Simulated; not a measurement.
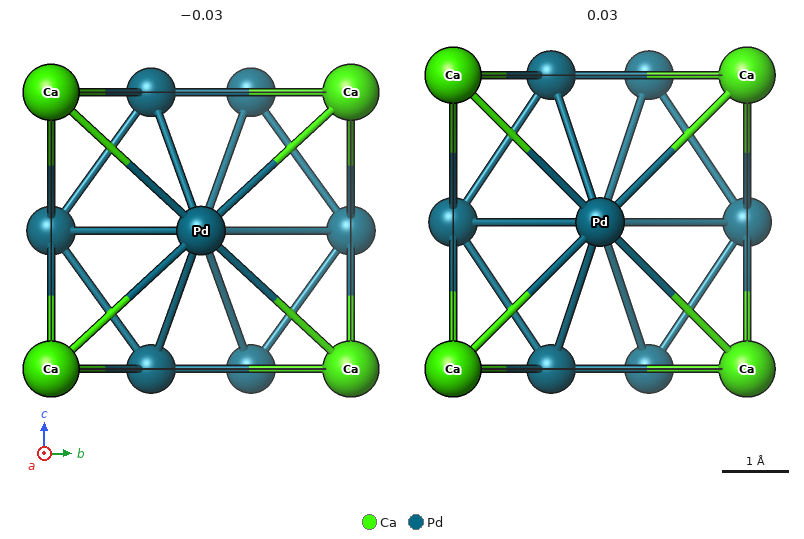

Solid CaPd5 (set up in P6/mmm), under uniaxial strain along c (a, b relaxed, atoms fixed by symmetry), with energies (extrapolated to zero smearing) counted from the relaxed crystal, which is the row at zero. The picture shows the first and the last member. The picture is a ball-and-stick view of the cell of the calculation, seen along the a axis.

Computed with an electronic-structure code: DFT PBEsol, scalar-relativistic, plane waves, PAW. (plane-wave cutoff 420 eV; k-point mesh 12 × 12 × 8; occupations gaussian; smearing width 0.1 eV; no spin polarisation; force threshold 0.008 eV/Å)

```tsv
strain	energy (meV/atom)	a (Å)	c (Å)
−0.03	9.79	5.316	4.250
−0.015	?	?	?
0.0	0.00	5.260	4.381
0.015	2.71	5.235	4.447
0.03	9.62	5.213	4.512
```

One row is withheld. What does the calculation give there?

Answer. A parabola through three neighbouring rows (−0.03, 0.0, 0.015) gives, with Lagrange weights, (0.3333)(9.79) + (1.0000)(0.00) + (−0.3333)(2.71) = 2.36 meV/atom. The calculation gives 2.03 meV/atom (a = 5.287 Å, c = 4.315 Å). The estimate is 0.33 meV/atom too high. From the first member to the last: Pd–Pd 2.621 → 2.712 Å, Ca–Pd 3.069 → 3.010 Å, Pd–Pd 2.658 → 2.606 Å.

The whole series:

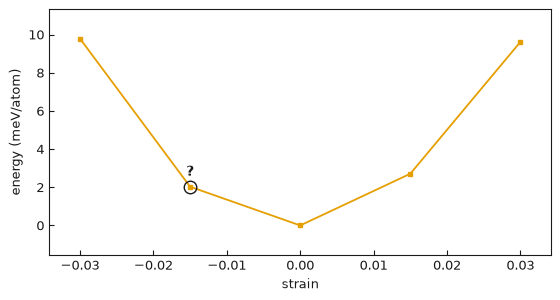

Whether another phase lies lower wasn't checked.

Wall time of the runs with 6 atoms in the input, where recorded: PBEsol single point, 29 s; PBEsol cell relaxation (4 runs), 4.5 to 4.9 min each. They ran on one thread of Arm Neoverse V2. Launch command: `dft run input.yaml --threads 1 --pin off --max-ram 2560MiB --backend cpu --events-out ev --progress --plain --runs-dir out`. This isn't a like-for-like benchmark. The hosts were shared, so the times are rough. The program was a development build.
